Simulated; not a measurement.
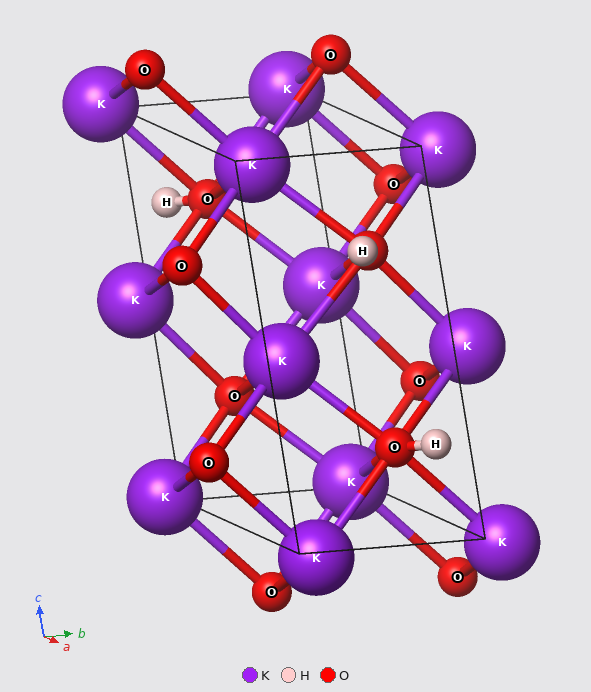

The image is a ball-and-stick drawing of a crystal, viewed slightly off an axis. The lines enclose the conventional unit cell; boundary atoms appear with their images. Bonds that leave the box are completed with the atoms at their other ends. Cell: a = 5.91 Å, b = 3.94 Å, c = 7.93 Å, α = 90.00°, β = 113.95°, γ = 90.00°.

Shown is a structure as deposited in the Crystallography Open Database, scaled to 100.2 % of the listed volume, as it stood before any relaxation. A calculation with the program used it as input.

Q: Caption:

A: Chemical formula KHO. It is primitive monoclinic, space group P2_1/c (No. 14). In the cell are 4 K, 4 H, 4 O, which makes 4 formula units.

The calculation used DFT, PAW plane waves, PBE, with wavefunction cutoff 420 eV, k-points about 0.23 Å⁻¹ apart, Fermi-Dirac smearing of 0.1 eV, no spin polarisation.

Q: Predict the gap.

A: An insulator at this level, with a gap of 3.72 eV on the k-mesh.

Q: Predict the Bader charges.

A: K +0.82 e; H +0.46 e; O -1.28 e.

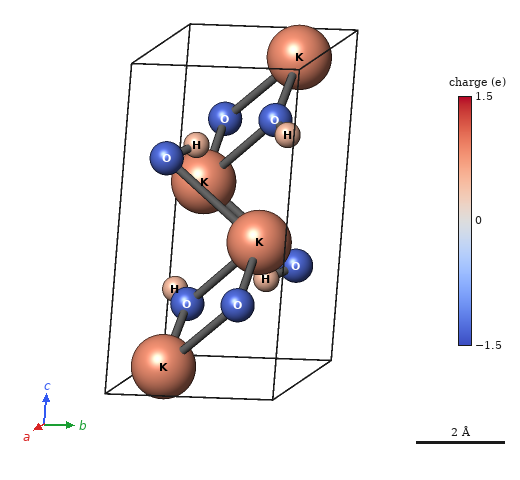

The atoms coloured by those charges. The run's cell of 12 atoms is drawn, so axes and origin can differ from the first picture.

Q: Are forces and stress small enough to call this relaxed?

A: No. The largest force is 2.42 eV/Å, on O. The pressure is -1.0 GPa. The stress isn't hydrostatic: its largest component is 4.1 GPa in size.

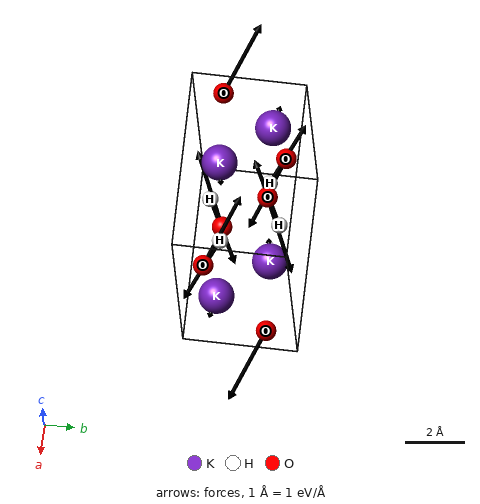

The forces as arrows. The run's cell of 12 atoms is drawn, so axes and origin can differ from the first picture.

Cost: the run behind this (12 atoms in its input) took 2.1 min of wall time on one thread (processor not recorded). The program was a development build.
